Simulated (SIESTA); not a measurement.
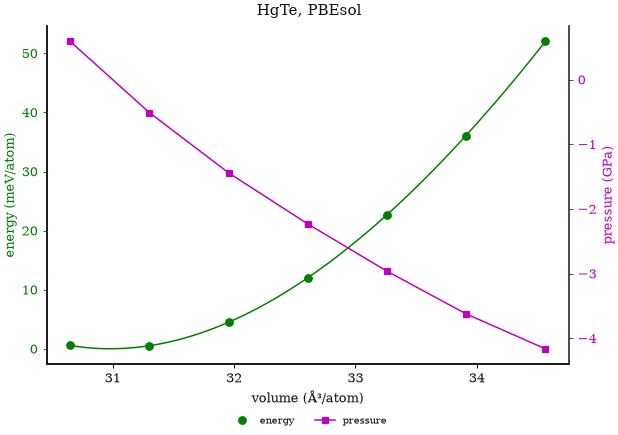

The figure shows the energy and pressure against volume for HgTe, space group P3_121 (No. 152).

Structure:
```yaml
crystal:
  lattice:
    - [4.65544, 0.00000, 0.00000]
    - [-2.32772, 4.03173, 0.00000]
    - [0.00000, 0.00000, 10.42319]
  atoms:
    - { symbol: Hg, position: [0.68386, 0.00000, 0.33333] }
    - { symbol: Hg, position: [0.00000, 0.68386, 0.66667] }
    - { symbol: Hg, position: [0.31614, 0.31614, 0.00000] }
    - { symbol: Te, position: [0.51443, 0.00000, 0.83333] }
    - { symbol: Te, position: [0.00000, 0.51443, 0.16667] }
    - { symbol: Te, position: [0.48557, 0.48557, 0.50000] }
```

Method: DFT in numerical atomic orbitals with pseudopotentials, no spin polarisation; energies at scaled volumes of the given cell, shape and fractions fixed, counted from the fit's minimum, third-order Birch-Murnaghan fit (SIESTA 5.4.2). Level: PBEsol.

k mesh 7×7×3; occupations Fermi–Dirac; smearing width 0.05 eV; potentials PseudoDojo 0.4 standard, converted to PSML, two zetas on semicore shells; program settings basis DZP, mesh cutoff 800 Ry.

Question: Give the fitted equation-of-state parameters.

Answer: A third-order Birch–Murnaghan fit gives V0 = 30.98 Å³/atom, B0 = 49.7 GPa and B′ = 4.8.

Question: How does the pressure vary with volume?

Answer: It falls from 0.59 GPa at volume 30.65 Å³/atom to −4.16 GPa at 34.56 Å³/atom, and changes sign near 31.00 Å³/atom.

Caveats: mulliken charges of long orbitals; short basis over semicore shells; spin-orbit coupling left out, heavy elements; valence orbitals made in semicore potential; the atomic fractions, and in a volume scan the shape, are frozen while scaling, which makes layered, chain and framework solids too stiff.

The computed values:

| volume (Å³/atom) | energy (meV/atom) | pressure (GPa) |
| --- | --- | --- |
| 30.65 | 0.57 | 0.59 |
| 31.30 | 0.45 | −0.51 |
| 31.95 | 4.52 | −1.44 |
| 32.61 | 12.04 | −2.23 |
| 33.26 | 22.64 | −2.96 |
| 33.91 | 36.09 | −3.62 |
| 34.56 | 52.00 | −4.16 |

Time and hardware: the PBEsol equation of state behind this (6 atoms in its input) took 8.7 min (wall time) on one thread of Arm Neoverse V1. The host was shared with other jobs.
